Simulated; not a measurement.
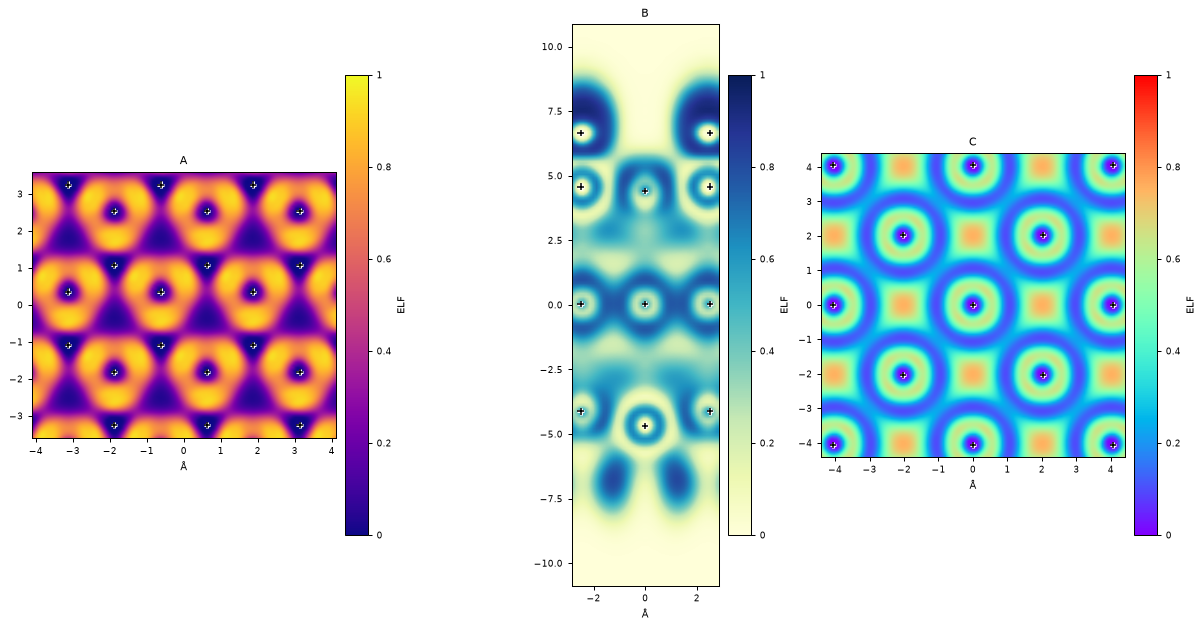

The electron localisation function of 3 systems, each on a plane through atoms (crosses mark nuclei in the plane).

Computed with DFT PBEsol, scalar-relativistic, plane waves, PAW.

System 1: Ti, the (010) plane of the conventional cell. Space group Fm-3m; computed without spin polarisation.

```xyz
4
Lattice="4.0558 0.0000 0.0000 0.0000 4.0558 0.0000 0.0000 0.0000 4.0558" Properties=species:S:1:pos:R:3 pbc="T T T"
Ti    0.0000    0.0000    0.0000
Ti    2.0279    2.0279    0.0000
Ti    2.0279    0.0000    2.0279
Ti    0.0000    2.0279    2.0279
```

System 2: Ti$_{4}$Si$_{8}$B (slab), the (11̄0) plane of the calculation cell, a cut from vacuum to vacuum. Relaxed with some atoms or directions held in place (force components of up to 0.9 eV/Å remain); computed without spin polarisation.

```yaml
crystal:
  lattice:
    - [3.51705, 0.00000, 0.00000]
    - [0.00000, 3.55562, 0.00000]
    - [0.00000, 0.00000, 30.38289]
  atoms:
    - { symbol: Si, position: [0.00000, 0.25000, 0.27976] }
    - { symbol: Si, position: [0.50000, 0.75000, 0.28001] }
    - { symbol: Ti, position: [0.50000, 0.25000, 0.34470] }
    - { symbol: Si, position: [0.00000, 0.75000, 0.36337] }
    - { symbol: Si, position: [0.00000, 0.25000, 0.41607] }
    - { symbol: Ti, position: [0.50000, 0.75000, 0.43474] }
    - { symbol: Si, position: [0.50000, 0.25000, 0.49995] }
    - { symbol: Si, position: [0.00000, 0.75000, 0.50040] }
    - { symbol: Ti, position: [0.00000, 0.25000, 0.56439] }
    - { symbol: Si, position: [0.50000, 0.75000, 0.58630] }
    - { symbol: Si, position: [0.50000, 0.25000, 0.64410] }
    - { symbol: Ti, position: [0.00000, 0.75000, 0.64987] }
    - { symbol: B, position: [0.00000, 0.75000, 0.71835] }
```

System 3: BN, the (001) plane of the conventional cell. Space group R3m; a cell that goes back to a database of computed crystals (as listed there, or changed since), not necessarily the ambient phase.

```xyz
6
Lattice="2.5042 0.0000 0.0000 -1.2521 2.1687 0.0000 0.0000 0.0000 10.4446" Properties=species:S:1:pos:R:3 pbc="T T T"
B     1.2521    0.7229    3.4776
B     0.0000    1.4458    6.9591
B     0.0000    0.0000   10.4406
N     0.0000    0.0000    3.4761
N     1.2521    0.7229    6.9576
N     0.0000    1.4458   10.4392
```

Match each panel to its system.

Panel A is system 3, BN: the plane holds B and N. B–N (1.45 Å): the ELF peaks at about 0.95 between the atoms (a shared but strongly polarised pair). Panel B is system 2, Ti$_{4}$Si$_{8}$B: the plane holds Ti, Si and B. Ti–B (2.08 Å): the ELF peaks at about 0.85 in the valence shell of B, 0.7 Å from its nucleus, and is about 0.35 at the midpoint. Panel C is system 1, Ti: the plane holds Ti. Ti–Ti (2.87 Å): the ELF is about 0.20 at the midpoint (no localised pair shows between them).

Wall time of the runs: PBEsol cell relaxation (2 runs), 25 to 37 s each; PBEsol relaxation (13 atoms), 4.8 min. They ran on one thread of various Arm Neoverse and Intel Xeon processors. Launch command: `dft run input.yaml --threads 1 --pin off --max-ram 2560MiB --backend cpu --events-out ev --progress --plain --runs-dir out`. This isn't a like-for-like benchmark. The hosts were shared, so the times are rough. The program was a development build.
